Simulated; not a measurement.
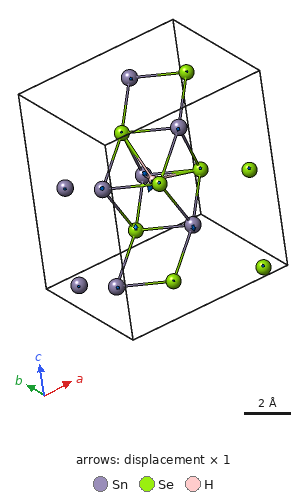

This is a relaxation of a defect cell of composition Sn8HSe8 (cell charge +1). The starting structure is drawn; blue arrows show the displacements, at their true length.

A ball-and-stick model of the cell of the calculation (origin shifted), seen from a free direction.

It is an interstitial H in Cmcm SnSe. The run was meant to prepare an end point of a later path (interstitial hop) calculation, from a guessed geometry; whether the relaxed structure still is that end point isn't judged here.

Computed with an electronic-structure code, DFT LDA, scalar-relativistic, plane waves, PAW. Set-up: plane-wave cutoff 420 eV; k-point mesh 2 × 2 × 2; occupations gaussian; smearing width 0.05 eV; no spin polarisation; atoms relaxed in a fixed cell; force threshold 0.03 eV/Å; at most 60 steps.

> Which element moves most?

Hydrogen: up to 0.60 Å, against 0.32 Å for tin.

> What did the optimiser do to the structure, and how much energy did it gain?

The largest move is that of the H atom, 0.60 Å along [−1 0 −1]. Largest moves by element: H 0.60 Å, Sn 0.32 Å, Se 0.31 Å. The lattice vectors keep their values. Some distances before and after: H–Se 2.379 → 1.514 Å, H–Se 2.448 → 2.959 Å, H–Se 2.404 → 2.809 Å, Se–Sn 3.063 → 3.446 Å. New near contacts form, among them: H–Se (2.38 → 1.51 Å). Among the angles between lasting bonds that change: Se–Sn–Se 89.6° → 101.5°, Se–Sn–Se 89.6° → 100.7°, Sn–Se–Sn 89.6° → 98.6°. Over 11 geometry steps the energy falls by 1.245 eV per cell of the calculation. Largest force component: 0.7 eV/Å at the start, 0.017 eV/Å at the end.

Limits of the set-up: the periodic images lie only 7.6 Å apart, so the values are limited by the cell's size; the cell is charged, on a uniform background, and energies carry no finite-size correction.

Timing: the LDA relaxation behind this (17 atoms in its input) needed 43 s of wall time on 4 threads of Intel Xeon Platinum 8488C (Sapphire Rapids), with a peak memory of 1.6 GiB. Command: `dft run input.yaml --threads 4 --pin off --max-ram 10240MiB --backend cpu --events-out ev --progress --plain --runs-dir out`. The host was shared with other jobs. The program was a development build.
